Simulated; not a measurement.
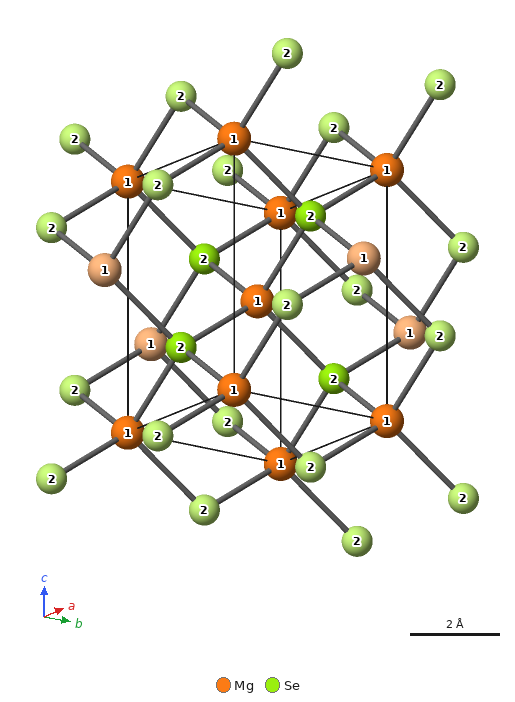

**Figure 1.** The structure (ball-and-stick view of the cell 2 times as large as that of the calculation, set on its symmetry axes, seen at an oblique angle; neighbours outside the cell are drawn fainter; atoms are numbered from 1 in the order of the input). Near neighbours in the crystal (not all of them lie inside the picture): Mg has 4 Se at 2.57 to 2.58 Å; Se has 4 Mg at 2.57 to 2.58 Å.

# MgSe: band-structure calculation (part 1 of 2)

MgSe (Imm2, 2 atoms in the cell), computed with DFT, HSE06, plane waves, PAW, no spin polarisation (unnamed code).

The structure derives from a Materials Project entry. The geometry comes from this level: r2SCAN (a point of a series of strains). It belongs to a series of runs on one base structure; here: shear_xy strain +2.4%. Figures and captions count atoms from 1; the log counts them from 0 in places.

The program's output
```
Warning: output.stress: scf.convergence.dr2_threshold = 1e-7 eV (the SCF's general default) is looser than the 2e-10 eV advised for a printed stress (1e-10 eV for each atom of the cell: 2). What an SCF threshold leaves in a stress goes as its square root, and in the free energy as the threshold itself, and one threshold admits the most on a small cell: of the crystals measured, under no hybrid functional and no lock of the moments, on runs that ended without the residual-converged pass, on stresses that held no estimate of that error, the worst erred by over 100 MPa in a component at 1e-7 eV an atom and by under 5 at 1e-10. Set scf.convergence.dr2_threshold to 2e-10 eV or tighter. The threshold is an SCF's pass mark: one that does not reach it within its budget of iterations ends unconverged, or closes short of it on a stop that the run arms, and scf.convergence.dr2_threshold's page says what that costs each kind of run
Warning: output.stress: scf.exx.energy_threshold = 1e-6 eV is looser than the 2e-8 eV advised for a stress under a hybrid functional (1e-8 eV for each atom of the cell: 2). Every SCF of the exchange loop can meet its threshold on dr2 while the loop round them stops early: no threshold on dr2 bounds what that leaves in the stress. Set scf.exx.energy_threshold to 2e-8 eV or tighter. The threshold is the loop's pass mark: a loop that does not reach it within its budget of cycles ends unconverged, and scf.exx.energy_threshold's page has the law
scf.n_extra_bands = 4 over 13 filled bands (N_el = 26.0): the run solves 17 bands
Engine: dft, aarch64-unknown-linux-gnu
Pseudopotentials: kind: paw
Pseudopotential: Mg, paw, valence charge 10, recommended cutoff 420 eV (normal), Mg.paw
Pseudopotential: Se, paw, valence charge 16, recommended cutoff 420 eV (normal), Se.paw
Functional definition: HSE06
  parameter a = 0.25
  parameter omega = 0.11/bohr
  exchange = pbe_x - a*pbe_x_sr(omega) + a*exact_x_sr(omega)
  correlation = pbe_c
davidson cushion auto → on  (no smearing: the cushion is to keep the highest requested band from converging to the state above it; pin scf.eigensolver.cushion to override)
Crystal: 2 atoms, lattice volume = 52.576 Å³
Basis set: ecut = 420 eV, 1005 PW (Γ), exchange–correlation on 60×60×60 points (8 copies of the dense FFT grid, shifted against one another)
Bands: 17, of which v1, the nominal top of the filled ones, is band 13 counted from 1 (12 counted from 0)
Symmetry: 4 space group operations
Space group: Imm2 (ITA 44), of the structure as read, at distance tolerance 3.7e-5 Å
k-points: 46 of 216 (time reversal used)
Non-local potential: Mg, projectors of the file, l = 0: 3, l = 1: 2, l = 2: 1
Non-local potential: Se, projectors of the file, l = 0: 2, l = 1: 2, l = 2: 3, l = 3: 1
PAW form: soft (Blöchl's): semilocal exchange-correlation on the pseudo side does not see the compensation charge
PAW frozen core: Mg, regenerated for the run's functional, and the local potential with it (the file was generated under x = pbe(κ = 0.804, μ = 0.2195149727645171), c = pbe(β = 0.06672455060314922))
PAW frozen core: Se, regenerated for the run's functional, and the local potential with it (the file was generated under x = pbe(κ = 0.804, μ = 0.2195149727645171), c = pbe(β = 0.06672455060314922))
PAW one-centre angular grid: Mg, 110 points (default); XC on 96 Gauss nodes
PAW one-centre angular grid: Se, 590 points (default); XC on 64 Gauss nodes
Initial density: superposition of atomic densities (neutral atoms: chi_scale 0, normalization atom), corrected by the library's trained network
Initial wavefunctions: pseudopotential atomic-orbital guess
Functional: x = pbe(κ = 0.804, μ = 0.2195149727645171), c = pbe(β = 0.06672455060314922), warm-up for x = pbe(κ = 0.804, μ = 0.2195149727645171) + 0.25 (exact − pbe) at short range (hse, ω = 0.20786987370883472 Å⁻¹), c = pbe(β = 0.06672455060314922); HSE06 as pw.x's `hse` composes it (authors' and Libxc's form: `xc: wpbeh`)
SCF iter   1: F=—  HF=-7395.384158 eV  |F-HF|=—  |Δ(HF+E_count)|=         —  Δρ=6.50e-4  dr2=4.21e-4  ethr=1.77e-3  ⟨swp⟩=2.0  Hψ=5351  notcnv=0
preconditioner: auto → none  [insulator: Δε(μ)=2.560 eV  Ē_g=10.652 eV  n_scr=14 (ndim 8)  ℏωp=14.5 eV  f_vac=0.122]
iter 2 solved again at ethr=7.17e-8 eV; its pass at ethr=1.62e-6 eV (dr2=1.86e-5 eV) is discarded
SCF iter   2: F=-7395.383898 eV  HF=-7395.383911 eV  |F-HF|=1.32e-5  |Δ(HF+E_count)|=   2.46e-4  Δρ=2.62e-4  dr2=1.86e-5  ethr=7.17e-8  ⟨swp⟩=2.1  Hψ=4264  notcnv=0  defer=1
SCF 1 stopped early in 2 iterations: F = -7395.383898 eV  dr2 = 1.86e-5
  greatest PAW one-centre occupation: 1.000 electrons in one spin orbital (limit 2), on the Mg atom at site 0 (counted from 0), in its partial waves of l = 0
Initial density: handed on by an earlier stage of this run
Initial wavefunctions: those handed on with the density
Functional: x = pbe(κ = 0.804, μ = 0.2195149727645171) + 0.25 (exact − pbe) at short range (hse, ω = 0.20786987370883472 Å⁻¹), c = pbe(β = 0.06672455060314922); HSE06 as pw.x's `hse` composes it (authors' and Libxc's form: `xc: wpbeh`)
Exchange kernel: α = 0.2500, screened, ω = 0.2079 Å⁻¹, Wigner–Seitz truncation, v(0) = 1046.7927 eV·Å³, q-mesh 6×6×6, nearest image of the exchange supercell L = 24.93 Å, pair-density grid 15×15×15, without the augmentation charges, whose exchange is taken in its separable form by FFT convolution over the k-point mesh (sized by the pseudopotential files, 24×24×24 at the most), smooth part of the exact exchange by density-matrix convolution
Frozen-core exchange: fock
SCF iter   1: F=—  HF=-7397.387344 eV  |F-HF|=—  |Δ(HF+E_count)|=         —  Δρ=3.34e-3  dr2=4.00e-3  ethr=7.14e-7  ⟨swp⟩=7.5  Hψ=3800  notcnv=0
preconditioner: auto → none  [insulator: Δε(μ)=3.500 eV  Ē_g=12.082 eV  n_scr=14 (ndim 8)  ℏωp=14.5 eV  f_vac=0.120]
SCF iter   2: F=—  HF=-7397.381198 eV  |F-HF|=—  |Δ(HF+E_count)|=   6.15e-3  Δρ=1.60e-3  dr2=9.01e-4  ethr=7.14e-7  ⟨swp⟩=4.0  Hψ=3065  notcnv=0
SCF iter   3: F=—  HF=-7397.381043 eV  |F-HF|=—  |Δ(HF+E_count)|=   1.56e-4  Δρ=5.26e-4  dr2=3.35e-4  ethr=7.14e-7  ⟨swp⟩=3.0  Hψ=2280  notcnv=0
SCF iter   4: F=—  HF=-7397.384749 eV  |F-HF|=—  |Δ(HF+E_count)|=   3.71e-3  Δρ=4.13e-4  dr2=4.63e-5  ethr=2.67e-7  ⟨swp⟩=4.0  Hψ=3108  notcnv=0
SCF iter   5: F=—  HF=-7397.384731 eV  |F-HF|=—  |Δ(HF+E_count)|=   1.83e-5  Δρ=5.21e-5  dr2=3.91e-6  ethr=1.70e-7  ⟨swp⟩=3.0  Hψ=2260  notcnv=0
SCF iter   6: F=-7397.384764 eV  HF=-7397.384763 eV  |F-HF|=8.51e-7  |Δ(HF+E_count)|=   3.27e-5  Δρ=3.40e-5  dr2=4.18e-7  ethr=3.90e-9  ⟨swp⟩=4.1  Hψ=2797  notcnv=0
SCF 2 stopped early in 6 iterations: F = -7397.384764 eV  dr2 = 4.18e-7
  Residual-converged pass: ⟨swp⟩=3.0  Hψ=1740  notcnv=0  max |occ|·‖R‖ = 6.4e-6 eV (tolerance 6.7e-6 eV)  dr2=4.17e-7  dr2_onsite=1.53e-7  max |Δocc| = 0.0e0
hybrid outer 1: dexx = +4.010e-3 eV, tail = 5.17e-5 eV
Exchange kernel: α = 0.2500, screened, ω = 0.2079 Å⁻¹, Wigner–Seitz truncation, v(0) = 1046.7927 eV·Å³, q-mesh 6×6×6, nearest image of the exchange supercell L = 24.93 Å, pair-density grid 15×15×15, without the augmentation charges, whose exchange is taken in its separable form by FFT convolution over the k-point mesh (sized by the pseudopotential files, 24×24×24 at the most), smooth part of the exact exchange by density-matrix convolution
Frozen-core exchange: fock
SCF iter   1: F=—  HF=-7397.384824 eV  |F-HF|=—  |Δ(HF+E_count)|=         —  Δρ=3.48e-5  dr2=2.78e-7  ethr=9.93e-7  ⟨swp⟩=2.0  Hψ=1749  notcnv=0
preconditioner: auto → none  [insulator: Δε(μ)=3.539 eV  Ē_g=12.073 eV  n_scr=14 (ndim 8)  ℏωp=14.5 eV  f_vac=0.126]
SCF iter   2: F=—  HF=-7397.384824 eV  |F-HF|=—  |Δ(HF+E_count)|=   2.25e-7  Δρ=1.97e-5  dr2=9.77e-8  ethr=9.81e-10  ⟨swp⟩=4.1  Hψ=3181  notcnv=0
SCF iter   3: F=—  HF=-7397.384824 eV  |F-HF|=—  |Δ(HF+E_count)|=   1.51e-8  Δρ=7.19e-6  dr2=2.75e-8  ethr=2.86e-10  ⟨swp⟩=3.0  Hψ=1926  notcnv=0
SCF iter   4: F=—  HF=-7397.384824 eV  |F-HF|=—  |Δ(HF+E_count)|=   1.80e-7  Δρ=3.95e-6  dr2=4.42e-9  ethr=3.66e-11  ⟨swp⟩=4.5  Hψ=3048  notcnv=0  defer=3
SCF iter   5: F=-7397.384824 eV  HF=-7397.384824 eV  |F-HF|=2.06e-10  |Δ(HF+E_count)|=   2.15e-9  Δρ=3.38e-7  dr2=7.74e-11  ethr=1.55e-11  ⟨swp⟩=3.0  Hψ=2220  notcnv=0
SCF 3 converged in 5 iterations: F = -7397.384824 eV  dr2 = 7.74e-11
  Residual-converged pass: ⟨swp⟩=3.0  Hψ=1936  notcnv=0  max |occ|·‖R‖ = 4.3e-7 eV (tolerance 4.4e-7 eV)  dr2=7.77e-11  dr2_onsite=3.66e-10  max |Δocc| = 0.0e0
```

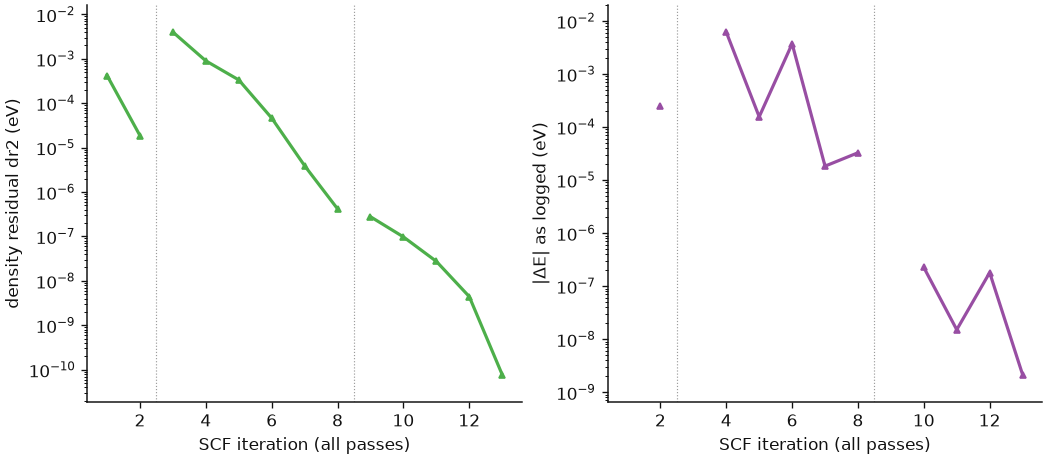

**Figure 2.** Convergence of the self-consistent field: density residual dr2 and size of the energy change against the SCF iteration. The run starts with a semilocal functional; after that each stretch between dotted lines is one SCF of the hybrid functional between two exact rebuilds of the exchange operator by the outer loop. Early passes are stopped at a loose threshold. The passes take 2, 6 and 5 iterations.

```
hybrid outer 2: dexx = +2.052e-7 eV, tail = 1.70e-8 eV, Δε = 1.23e-3 eV (about 5.21e-5 eV left of the loop's levels), ΔF = 1.45e-4 eV/Å (tail 9.82e-5)
NSCF: frozen V_eff on 6 k-points
hybrid SCF converged: 2 outer / 11 inner (+2 warm-up), last move |dexx| = 2.05e-7 eV, tail = 1.70e-8 eV
Stability not checked: this state was not tested for a lower state beside it, because the functional holds exact exchange (a hybrid, or Hartree-Fock), whose exchange loop this test does not read (fock_operator; see scf.lower_state_search)
Free energy (F): -7397.384824 eV
Frozen-core exchange: fock
Harris-Foulkes:  -7397.384824 eV  (|F-HF|=2.06e-10)
Internal energy: -7397.384824 eV  (E = F + TS)
E sigma→0 (E₀):  -7397.384824 eV
Fermi energy:    3.589926 eV
--- Per-component energies (eV) ---
  E_band       = -856.334605
  E_kinetic    = 195.180871
  E_local      = -4409.119994  (includes V_loc(G=0)·N_el)
  E_nonlocal   = -502.503353
  E_hartree    = 1944.121185
  E_xc         = -108.169436
  E_vxc        = -109.858078  (∫ρ·V_xc dr)
  E_exx        = -119.858911  (= α·E_x^exact, valence–valence)
  E_paw        = -2109.000939  (= ΣΔE_a)
  E_vpaw       = 321.441264  (= ΣTr[D̂ρ^β])
  E_aug_tail   = -0.000590  (compensation charges beyond the density's cutoff)
  E_ewald      = -2286.927798
  E_core_change = -1.105861  (= ΣΔE_core)
  E_smearing   = -0.000000  (= −TS)
  E_closure    = 0.000000  (closes the sum)
  Σ components = -7397.384824   (vs F -7397.384824, Δ=-9.09e-13)
--- Forces (eV/Å), atoms counted from 1 ---
  atom   1  Mg     0.00000000    -0.00000000     0.00164052
  atom   2  Se    -0.00000000     0.00000000    -0.00164903
  max |Σ_I F_I| component: 8.51e-6 eV/Å
--- Stress (GPa, compression-positive) ---
        0.164201      -0.612815       0.000000
       -0.612815       0.164201       0.000000
        0.000000       0.000000       0.147866
  P = ⅓ Tr σ = 0.1588 GPa (1.588 kbar)
--- Band table (eV; the first three rows and the last of 46) ---
  k-point 0: bands = ["-75.7767", "-45.5595", "-45.5587", "-45.5559", "-45.5533", "-45.5524", "-40.6703", "-40.6692", "-40.6682", "-9.1542", "3.4439", "3.5128", "3.5899", "7.1288", "11.5953", "11.7538", "11.9038"]
  k-point 1: bands = ["-75.7767", "-45.5595", "-45.5587", "-45.5559", "-45.5533", "-45.5524", "-40.6704", "-40.6695", "-40.6685", "-9.0145", "2.2584", "3.3909", "3.4805", "8.2334", "11.4729", "11.9753", "12.1535"]
```

Time and hardware: the HSE06 single point behind this (2 atoms in its input) took 32 s (wall time) on 4 threads of Arm Neoverse V2, with a peak memory of 1.7 GiB. Launch command: `dft run input.yaml --threads 4 --pin off --max-ram 4608MiB --backend cpu --events-out ev --progress --plain --runs-dir out`. The host was shared with other jobs. The unnamed code was a development build.
